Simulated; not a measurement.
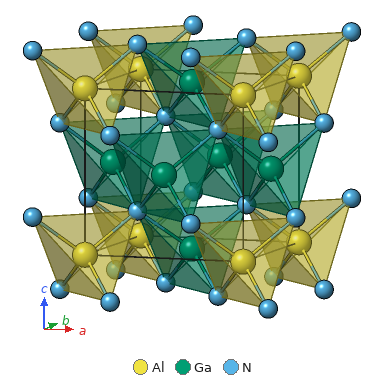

System: AlGa₃N₄, space group P-43m (No. 215). The picture shows the conventional cell.

The given structure:
```
Al Ga N
1.0
     4.46757    0.00000    0.00000
     0.00000    4.46757    0.00000
     0.00000    0.00000    4.46757
Al Ga N
1 3 4
Direct
  0.00000 0.00000 0.00000
  0.50000 0.50000 0.00000
  0.50000 0.00000 0.50000
  0.00000 0.50000 0.50000
  0.75503 0.75503 0.24497
  0.75503 0.24497 0.75503
  0.24497 0.75503 0.75503
  0.24497 0.24497 0.24497
```

Method: infrared-active and silent optical phonons at the zone centre of an insulator with atoms at rest in the given cell, intensity summed over the level, zero macroscopic field, imaginary frequencies are negative; PAW. Level: PBEsol, no spin polarisation.

wave cutoff 420 eV; k mesh 6×6×6; occupations fixed; pressure 0 GPa.

Describe the result: the infrared spectrum of the zone-centre phonons.

The strongest infrared line is at 559.1 cm⁻¹, followed by 650.6 (26 % of it).

```json
{"frequency (cm⁻¹)": "188.5", "degeneracy": "3", "infrared ((D/Å)²/amu)": "0"}
{"frequency (cm⁻¹)": "232.1", "degeneracy": "3", "infrared ((D/Å)²/amu)": "0.399"}
{"frequency (cm⁻¹)": "409.1", "degeneracy": "3", "infrared ((D/Å)²/amu)": "6.08"}
{"frequency (cm⁻¹)": "559.1", "degeneracy": "3", "infrared ((D/Å)²/amu)": "131"}
{"frequency (cm⁻¹)": "594.2", "degeneracy": "3", "infrared ((D/Å)²/amu)": "0"}
{"frequency (cm⁻¹)": "650.6", "degeneracy": "3", "infrared ((D/Å)²/amu)": "34.8"}
{"frequency (cm⁻¹)": "671.2", "degeneracy": "2", "infrared ((D/Å)²/amu)": "0"}
{"frequency (cm⁻¹)": "691.6", "degeneracy": "1", "infrared ((D/Å)²/amu)": "0"}
```

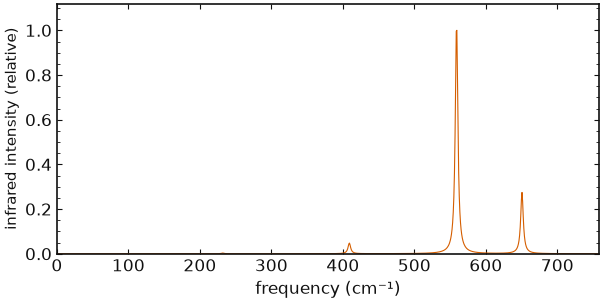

Lines are broadened by Lorentzians of 4.3 cm⁻¹ full width; the spectrum is scaled to its strongest line. These are zero-field (TO) frequencies; inactive modes don't show.

Note: response not fully shown to be converged on the k mesh.

Timing: a run of the PBEsol phonon calculation behind this took 5.2 min of wall time on 2 threads of Intel Xeon at 2.5 GHz (Skylake/Cascade Lake), with a peak memory of 1.9 GiB. Launch command: `dft run input.yaml --threads 2 --pin off --max-ram 7168MiB --backend cpu --events-out ev --progress --plain --runs-dir out`. The host was shared, so the time is rough. The program was a development build.
